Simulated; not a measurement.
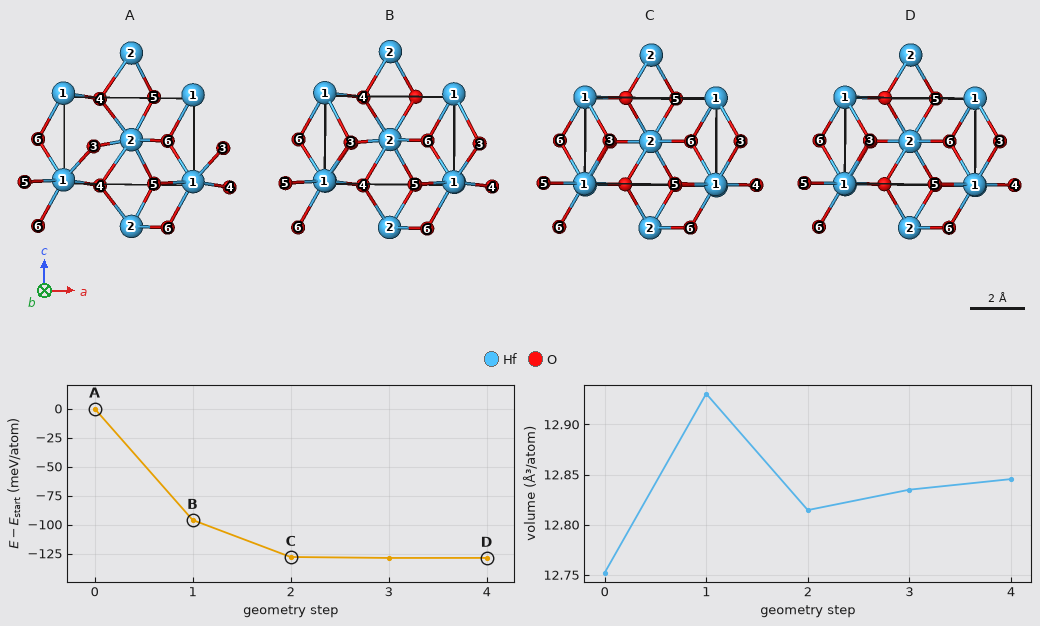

Frames of a relaxation of solid HfO₂ (set up in P1), marked on the history of the run. Style: ball-and-stick. Shown: the cell of the calculation, along the b axis.

Case: all atoms moved at random, sigma 0.1 Å for each component, cell strained at random, sigma 0.01; relaxed back.

Level of theory: DFT PBE, scalar-relativistic, plane waves, PAW.

The input:
```yaml
crystal:
  lattice:
    - [4.8583282187, -0.0295033482, -0.0336594781]
    - [-0.0295033482, 4.8449875023, 0.0369498625]
    - [-0.0223300024, 0.0245128732, 3.250975723]
  atoms:
    - { symbol: Hf, position: [-0.007407087, 0.0208132354, 0.0432500815] }
    - { symbol: Hf, position: [0.517443926, 0.500077587, 0.5169078202] }
    - { symbol: O, position: [0.2259210074, 0.7794986767, 0.4345157343] }
    - { symbol: O, position: [0.2746649124, 0.3100452055, -0.0164606461] }
    - { symbol: O, position: [0.6921095036, 0.6984107818, 0.012891997] }
    - { symbol: O, position: [0.7972677376, 0.1911545136, 0.5088950131] }
basis:
  ecutwfc: 420
kpoints:
  mp_grid: { grid: [6, 6, 8] }
hamiltonian:
  xc: pbe
scf:
  occupations: { method: gaussian, width: 0.05 }
output:
  forces: true
  stress: true
  eigenvalues: true
relax:
  adjacent_minimum: "off"
  f_tol: 0.01
  max_steps: 80
  cell: { stress_tol: 0.1 }
```

Run as
```bash
dft run input.yaml --threads 1 --pin off --max-ram 2560MiB --backend cpu --events-out ev --progress --plain --runs-dir out
```

Describe the path.

The run was cut off at its time limit before it had confirmed the relaxation, so the last structure need not be the relaxed one. After 4 geometry steps the energy has fallen by 129 meV per atom. The largest force component goes from 1.9 to 0.00072 eV/Å. The pressure goes from 6.02 to 0.01 GPa. O3 moves most relative to the cell: 0.29 Å along [−1 1 2]. By element the largest moves are O 0.29 Å, Hf 0.18 Å. The volume changes by +0.7 %, with a 4.859 → 4.880 Å (+0.4 %), b 4.845 → 4.878 Å (+0.7 %), c 3.251 → 3.238 Å (−0.4 %), α 89.1° → 90.0°, β 90.8° → 90.0°, γ 90.7° → 90.0°. Near-neighbour distances that change, for instance: Hf1–O3 2.595 → 2.105 Å, Hf2–O4 2.283 → 2.104 Å, Hf1–O4 1.958 → 2.105 Å, Hf2–O3 1.984 → 2.106 Å. New bonds form: Hf1–O3 (2.59 → 2.10 Å). Among the angles between lasting bonds that change: Hf1–O3–Hf2 149.4° → 129.6°, O3–Hf1–O6 163.2° → 180.0°, O3–Hf1–O6 92.2° → 79.4°. The space group (tolerance 0.01 Å) goes from P1 (No. 1) to P4_2/mnm (No. 136). From step 0 to 1: O3 moves most (0.20 Å), volume +1.4 %, energy −96.1 meV per atom. From step 1 to 2: Hf1 moves most (0.12 Å), volume −0.9 %, energy −31.9 meV per atom. From step 2 to 4: O atoms move most (0.03 Å), volume +0.2 %, energy −0.8 meV per atom.

Run time: the PBE cell relaxation behind this (6 atoms in its input) was stopped at its time limit after 7.1 min of wall time on one thread of Arm Neoverse V1, with a peak memory of 0.6 GiB. The host was shared, and the program was a development build.
